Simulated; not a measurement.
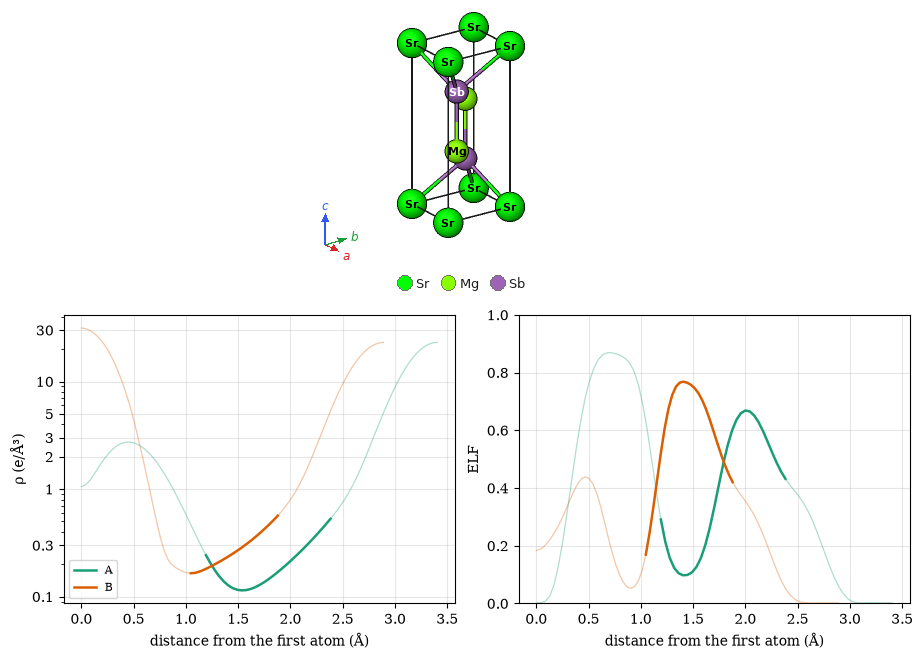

Figure 1: SrMg2Sb2. Valence electron density and ELF along straight lines between neighbouring atoms. Thin, pale parts lie inside the atomic spheres. The structure is drawn too.

Space group P-3m1.

Theory: DFT PBE, scalar-relativistic, plane waves, PAW.

The density is the valence pseudo-density of a PAW calculation; it isn't the true density close to the nuclei.

```cif
data_structure
_symmetry_space_group_name_H-M 'P 1'
_symmetry_Int_Tables_number 1
_cell_length_a 4.7468
_cell_length_b 4.7468
_cell_length_c 7.8787
_cell_angle_alpha 90.000
_cell_angle_beta 90.000
_cell_angle_gamma 120.000
_cell_volume 153.74
loop_
_atom_site_label
_atom_site_type_symbol
_atom_site_fract_x
_atom_site_fract_y
_atom_site_fract_z
_atom_site_occupancy
Sr1 Sr 0.00000 0.00000 0.00000 1
Mg1 Mg 0.33333 0.66667 0.62752 1
Mg2 Mg 0.66667 0.33333 0.37248 1
Sb1 Sb 0.33333 0.66667 0.25626 1
Sb2 Sb 0.66667 0.33333 0.74374 1
```

### Which curve belongs to which contact (Mg–Sb and Sr–Sb)? The first atom named is at distance zero.

Curve A: Sr–Sb (3.40 Å): ρ at the midpoint is about 0.13 e/Å³, with its minimum of 0.11 e/Å³ about 1.5 Å from Sr; the ELF peaks at about 0.65 in the valence shell of Sb, 1.4 Å from its nucleus, and drops to about 0.10 between the two atoms. Curve B: Mg–Sb (2.89 Å): ρ is about 0.25 e/Å³ halfway; the ELF peaks at about 0.75 in the valence shell of Sb, 1.5 Å from its nucleus, and is about 0.75 at the midpoint.

Timing: a run of the PBE cell relaxation behind this (5 atoms in its input) took 36 s on one thread of Intel Xeon Platinum 8175M (Skylake/Cascade Lake), with a peak memory of 0.52 GiB. Command: `dft run input.yaml --threads 1 --pin off --max-ram 3072MiB --backend cpu --events-out ev --progress --plain --runs-dir out`. The host was shared with other jobs. The program was a development build.
